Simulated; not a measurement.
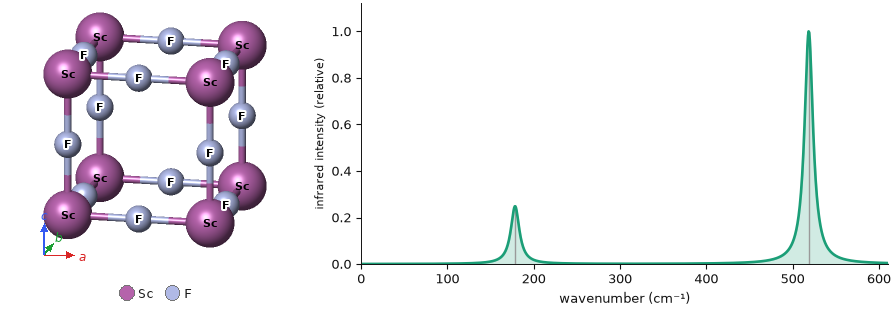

The picture above shows the infrared spectrum of the zone-centre phonons for ScF₃, space group Pm-3m (No. 221). Lines are broadened by Lorentzians of 12 cm⁻¹ full width; the spectrum is scaled to its strongest line. These are zero-field (TO) frequencies; inactive modes don't show. The conventional cell is drawn beside the plot.

The given structure:
```yaml
crystal:
  lattice:
    - [3.94623, 0.00000, 0.00000]
    - [0.00000, 3.94623, 0.00000]
    - [0.00000, 0.00000, 3.94623]
  atoms:
    - { symbol: Sc, position: [0.00000, 0.00000, 0.00000] }
    - { symbol: F, position: [0.50000, 0.00000, 0.00000] }
    - { symbol: F, position: [0.00000, 0.50000, 0.00000] }
    - { symbol: F, position: [0.00000, 0.00000, 0.50000] }
```

Calculation: infrared-active and silent optical phonons at the zone centre of an insulator with atoms at rest in the given cell, intensity summed over the level, zero macroscopic field, imaginary frequencies are negative; PAW. Level: LDA, no spin polarisation.

```
                            setting   value
                        wave cutoff  420 eV
                             k mesh   6×6×6
                        occupations   fixed
volume relative to the relaxed cell    0.98
```

**Which are the strongest infrared lines?**

The strongest infrared line is at 518.7 cm⁻¹, followed by 178.4 (25 % of it).

Run time: the LDA phonon run behind this needed 58 s (wall time) on one thread of Arm Neoverse V1, with a peak memory of 0.62 GiB. The command was `dft run input.yaml --threads 1 --pin off --max-ram 3072MiB --backend cpu --events-out ev --progress --plain --runs-dir out`. The host was shared with other jobs. The program was a development build.
